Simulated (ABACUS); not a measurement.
## Single-point calculation, with input and output: Ge (part 2 of 2)

Continued. System: Ge (Fd-3m, 2 atoms in the cell). Method: Kohn-Sham DFT of a periodic cell, PBEsol, PseudoDojo NC SR 0.4.1 PBEsol standard, no spin polarisation (ABACUS 3.10.1); cutoff 1074.85 eV, 8×8×8 k-mesh, fermi-dirac of 0.05 eV. The structure derives from an entry of the Crystallography Open Database.

Geometry of the input (Å; fractional positions):
```
0.0000  2.8289  2.8289
2.8289  0.0000  2.8289
2.8289  2.8289  0.0000
Ge 0.7500  0.7500  0.7500
Ge 0.5000  0.5000  0.5000
```

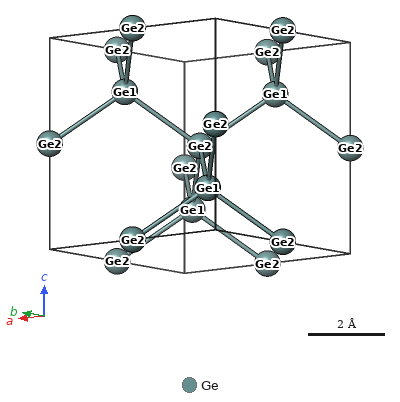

Fig. 1: The structure (ball-and-stick view of the cell 4 times as large as that of the calculation, set on its symmetry axes, seen at an oblique angle; atoms are numbered from 1 in the order of the input). An atom can appear more than once, as a periodic image.

### The program's output, continued
```
----------------------------------------------------------

 PW ALGORITHM --------------- ION=   1  ELEC=   2--------------------------------

 Density error is 0.00311128231683
                          Error Threshold = 0.000118107616541
----------------------------------------------------------
     Energy           Rydberg                 eV
----------------------------------------------------------
 E_KohnSham     -356.8057729399      -4854.5915912769
 E_Harris       -356.5370029283      -4850.9347876672
 E_Fermi        0.6857873150         9.3306151008
----------------------------------------------------------

 PW ALGORITHM --------------- ION=   1  ELEC=   3--------------------------------

 Density error is 4.13970205294e-05
                          Error Threshold = 1.11117225601e-05
----------------------------------------------------------
     Energy           Rydberg                 eV
----------------------------------------------------------
 E_KohnSham     -356.8060977417      -4854.5960104327
 E_Harris       -356.8045377534      -4854.5747857023
 E_Fermi        0.6931093705         9.4302367763
----------------------------------------------------------

 PW ALGORITHM --------------- ION=   1  ELEC=   4--------------------------------

 Density error is 7.94796228294e-06
                          Error Threshold = 1.47846501891e-07
----------------------------------------------------------
     Energy           Rydberg                 eV
----------------------------------------------------------
 E_KohnSham     -356.8061130625      -4854.5962188824
 E_Harris       -356.7823617657      -4854.2730659113
 E_Fermi        0.6931767361         9.4311533320
----------------------------------------------------------

 PW ALGORITHM --------------- ION=   1  ELEC=   5--------------------------------

 Density error is 1.5737715026e-06
                          Error Threshold = 2.83855795819e-08
----------------------------------------------------------
     Energy           Rydberg                 eV
----------------------------------------------------------
 E_KohnSham     -356.8061144708      -4854.5962380425
 E_Harris       -356.8156083655      -4854.7254091069
 E_Fermi        0.6934529398         9.4349112766
----------------------------------------------------------

 PW ALGORITHM --------------- ION=   1  ELEC=   6--------------------------------

 Density error is 2.23544875151e-07
                          Error Threshold = 5.62061250928e-09
----------------------------------------------------------
     Energy           Rydberg                 eV
----------------------------------------------------------
 E_KohnSham     -356.8061144650      -4854.5962379644
 E_Harris       -356.8091203334      -4854.6371349023
 E_Fermi        0.6934492604         9.4348612154
----------------------------------------------------------

 PW ALGORITHM --------------- ION=   1  ELEC=   7--------------------------------

 Density error is 4.26449328247e-09
                          Error Threshold = 7.98374554112e-10
----------------------------------------------------------
     Energy           Rydberg                 eV
----------------------------------------------------------
 E_KohnSham     -356.8061145378      -4854.5962389553
 E_KS(sigma->0) -356.8060807593      -4854.5957793749
 E_Harris       -356.8055629722      -4854.5887345193
 E_band         -20.2829936921       -275.9642867100
 E_one_elec     -183.5243752417      -2496.9772251769
 E_Hartree      110.6040499584       1504.8453013105
 E_xc           -86.3849634944       -1175.3277250457
 E_Ewald        -197.5007582031      -2687.1356708823
 E_entropy(-TS) -0.0000675571        -0.0009191609
 E_descf        0.0000000000         0.0000000000
 E_exx          0.0000000000         0.0000000000
 E_Fermi        0.6934656582         9.4350843182
----------------------------------------------------------

 charge density convergence is achieved
 final etot is -4854.596239 eV
 EFERMI = 9.4350843182 eV
The vacuum level is 11.357289511 eV

 STATE ENERGY(eV) AND OCCUPATIONS    NSPIN == 1
 1/29 kpoint (Cartesian) = 0.0000 0.0000 0.0000 (931 pws)
       1       -15.4353     0.00390625
       2       -15.4353     0.00390625
       3       -15.4353     0.00390625
       4       -15.3995     0.00390625
       5       -15.3995     0.00390625
       6       -15.1883     0.00390625
       7       -15.1883     0.00390625
       8       -15.1883     0.00390625
       9       -15.1757     0.00390625
      10       -15.1757     0.00390625
      11       -3.37813     0.00390625
      12        9.40025     0.00260731
      13        9.41525     0.00233556
      14        9.41525     0.00233556
      15        9.41525     0.00233556
      16        11.9500    5.59071e-25
      17        11.9500    5.59071e-25
      18        11.9500    5.59071e-25

 2/29 kpoint (Cartesian) = 0.022093 0.022093 0.022093 (916 pws)
       1       -15.4434      0.0312500
       2       -15.4434      0.0312500
       3       -15.4328      0.0312500
       4       -15.3881      0.0312500
       5       -15.3881      0.0312500
       6       -15.2006      0.0312500
       7       -15.2006      0.0312500
       8       -15.1912      0.0312500
       9       -15.1652      0.0312500
      10       -15.1652      0.0312500
      11       -3.18754      0.0312500
      12        7.04163      0.0312500
      13        9.07907      0.0312248
      14        9.07907      0.0312248
      15        10.4161    9.41676e-11
      16        12.3994    5.58601e-28
      17        12.3994    5.58601e-28
      18        12.8659    4.95620e-32

 3/29 kpoint (Cartesian) = 0.044187 0.044187 0.044187 (922 pws)
       1       -15.4535      0.0312500
       2       -15.4535      0.0312500
       3       -15.4266      0.0312500
       4       -15.3709      0.0312500
       5       -15.3709      0.0312500
       6       -15.2145      0.0312500
       7       -15.2145      0.0312500
       8       -15.1985      0.0312500
       9       -15.1548      0.0312500
      10       -15.1548      0.0312500
      11       -2.63436      0.0312500
      12        4.67778      0.0312500
      13        8.53145      0.0312500
      14        8.53145      0.0312500
      15        10.0329    2.00426e-07
      16        13.0263    2.00306e-33
      17        13.0263    2.00306e-33
      18        14.9893    1.78456e-50

 4/29 kpoint (Cartesian) = 0.066280 0.066280 0.066280 (922 pws)
       1       -15.4585      0.0312500
       2       -15.4585      0.0312500
       3       -15.4203      0.0312500
       4       -15.3605      0.0312500
       5       -15.3605      0.0312500
       6       -15.2218      0.0312500
       7       -15.2218      0.0312500
       8       -15.2059      0.0312500
       9       -15.1493      0.0312500
      10       -15.1493      0.0312500
      11       -1.82301      0.0312500
      12        2.72070      0.0312500
      13        8.14437      0.0312500
      14        8.14437      0.0312500
      15        9.66573    0.000307068
      16        13.1628    1.30765e-34
      17        13.1628    1.30765e-34
      18        16.5444    5.55223e-64

 5/29 kpoint (Cartesian) = 0.088373 0.088373 0.088373 (933 pws)
       1       -15.4597      0.0156250
       2       -15.4597      0.0156250
       3       -15.4176      0.0156250
       4       -15.3576      0.0156250
       5       -15.3576      0.0156250
       6       -15.2235      0.0156250
       7       -15.2235      0.0156250
       8       -15.2090      0.0156250
       9       -15.1478      0.0156250
      10       -15.1478      0.0156250
      11       -1.28161      0.0156250
      12        1.78966      0.0156250
      13        8.00981      0.0156250
      14        8.00981      0.0156250
      15        9.53511     0.00186166
      16        13.1232    1.44296e-34
      17        13.1232    1.44296e-34
      18        16.4001    4.97244e-63

 6/29 kpoint (Cartesian) = 0.0000 0.0000 0.044187 (915 pws)
       1       -15.4429      0.0234375
       2       -15.4410      0.0234375
       3       -15.4410      0.0234375
       4       -15.3906      0.0234375
       5       -15.3758      0.0234375
       6       -15.2229      0.0234375
       7       -15.1838      0.0234375
       8       -15.1796      0.0234375
       9       -15.1796      0.0234375
      10       -15.1606      0.0234375
      11       -3.12304      0.0234375
      12        7.00954      0.0234375
      13        8.53617      0.0234375
      14        8.53617      0.0234375
      15        11.2725    2.57241e-18
      16        11.6362    1.78436e-21
      17        13.1480    1.31691e-34
      18        13.1480    1.31691e-34

[... levels at 23 further k points ...]

------------------------------------------------------------------------------------------
 TOTAL-FORCE (eV/Angstrom)
------------------------------------------------------------------------------------------
                       Ge1         0.0000000000         0.0000000000         0.0000000000
                       Ge2         0.0000000000         0.0000000000         0.0000000000
------------------------------------------------------------------------------------------

----------------------------------------------------------------
 TOTAL-STRESS (KBAR)
----------------------------------------------------------------
         6.6585214340         0.0000000000        -0.0000000000
         0.0000000000         6.6585214340        -0.0000000000
         0.0000000000        -0.0000000000         6.6585214340
----------------------------------------------------------------
 TOTAL-PRESSURE: 6.658521 KBAR

 --------------------------------------------
 !FINAL_ETOT_IS -4854.5962389553087633 eV
 --------------------------------------------
```

### Standard output
```
ABACUS v3.10.1

               Atomic-orbital Based Ab-initio Computation at UStc

%%%%%%%%%%%%%%%%%%%%%%%%%%%%%%%%%%%%%%%%%%%%%%%%%%%%%%%%%%%%%%%%%%%%%%%%%%%%%%%%%%%%%%%%%%%%%%%%%%%%%%%%%
 Warning: the number of valence electrons in pseudopotential > 4 for Ge: [Ar] 3d10 4s2 4p2
 Pseudopotentials with additional electrons can yield (more) accurate outcomes, but may be less efficient.
 If you're confident that your chosen pseudopotential is appropriate, you can safely ignore this warning.
%%%%%%%%%%%%%%%%%%%%%%%%%%%%%%%%%%%%%%%%%%%%%%%%%%%%%%%%%%%%%%%%%%%%%%%%%%%%%%%%%%%%%%%%%%%%%%%%%%%%%%%%%

 UNIFORM GRID DIM        : 45 * 45 * 45
 UNIFORM GRID DIM(BIG)   : 45 * 45 * 45
 ---------------------------------------------------------
 Self-consistent calculations for electrons
 ---------------------------------------------------------
 SPIN    KPOINTS         PROCESSORS  THREADS
 1       29              4           4
 ---------------------------------------------------------
 Use plane wave basis
 ---------------------------------------------------------
 ELEMENT NATOM       XC
 Ge      2
 ---------------------------------------------------------
 Initial plane wave basis and FFT box
 ---------------------------------------------------------
 -------------------------------------------
 SELF-CONSISTENT :
 -------------------------------------------
 START CHARGE      : atomic
 ITER       ETOT/eV          EDIFF/eV         DRHO
 DA1     -4.85458644e+03   0.00000000e+00   3.3070e-02
 DA2     -4.85459159e+03  -5.14646099e-03   3.1113e-03
 DA3     -4.85459601e+03  -4.41915579e-03   4.1397e-05
 DA4     -4.85459622e+03  -2.08449700e-04   7.9480e-06
 DA5     -4.85459624e+03  -1.91600804e-05   1.5738e-06
 DA6     -4.85459624e+03   7.80695233e-08   2.2354e-07
 DA7     -4.85459624e+03  -9.90923163e-07   4.2645e-09
----------------------------------------------------------------
 TOTAL-STRESS (KBAR)
----------------------------------------------------------------
         6.6585214340         0.0000000000        -0.0000000000
         0.0000000000         6.6585214340        -0.0000000000
         0.0000000000        -0.0000000000         6.6585214340
----------------------------------------------------------------
 TOTAL-PRESSURE: 6.658521 KBAR
```

Hardware: 4 MPI ranks of Intel Xeon 6975P-C (Granite Rapids). The host was shared with other jobs.
